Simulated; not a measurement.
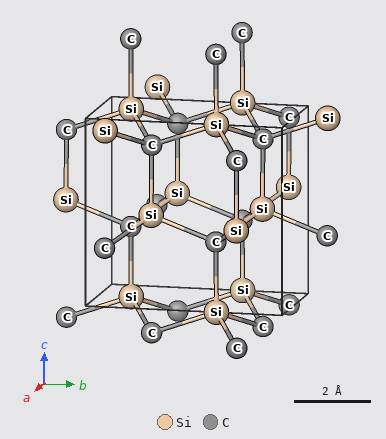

An orthographic ball-and-stick view of the structure, slightly off an axis. One conventional unit cell is outlined, and atoms on its boundary appear in each equivalent place. Periodic images bonded to atoms of the box are shown as well.

SiC, space group Cmc2_1 (No. 36), a = 2.962 Å, b = 5.327 Å, c = 5.048 Å, α = 90.00°, β = 90.00°, γ = 90.00°. The initial geometry was a structure listed in the Materials Project. The cell was then strained or its atoms displaced on purpose. The program was used for an electronic-structure calculation on it.

This one geometry was computed with an electronic-structure code (DFT, plane waves, PAW) at three levels of theory: r2SCAN, PBE and HSE06. It was relaxed with r2SCAN and then strained.

Which level gives the highest pressure at this volume, and what does that say about its equilibrium volume?

Answer. Highest: PBE (12.7 GPa), which points to the largest equilibrium volume. Lowest, with the smallest volume: HSE06 (8.1 GPa). Levels within 0.5 GPa of each other can't be told apart.

How does the band gap change with the level of theory?

Answer. PBE: a gap of 1.87 eV, indirect; r2SCAN: a gap of 2.24 eV, indirect; HSE06: a gap of 2.75 eV, indirect.

Collect the results in a table.

Answer.
| level | cutoff (eV) | k-mesh of the run's cell | gap (eV) | pressure (GPa) |
| --- | --- | --- | --- | --- |
| r2SCAN | 500 | 12×12×6 | 2.24 | 9.3 |
| PBE | 420 | 12×12×6 | 1.87 | 12.7 |
| HSE06 | 420 | 6×6×4 | 2.75 | 8.1 |

Gaps are taken on the k-mesh, the band path or extra points of each run.

Wall times with 4 atoms in the input: PBE single point, 2.4 s; r2SCAN single point, 4.3 s; HSE06 single point, 20 s. They ran on 4 threads of Intel Xeon Platinum 8488C (Sapphire Rapids). Launch command: `dft run input.yaml --threads 4 --pin off --max-ram 5529MiB --backend cpu --events-out ev --progress --plain --runs-dir out`. This isn't a like-for-like benchmark. The hosts were shared, and the program was a development build.
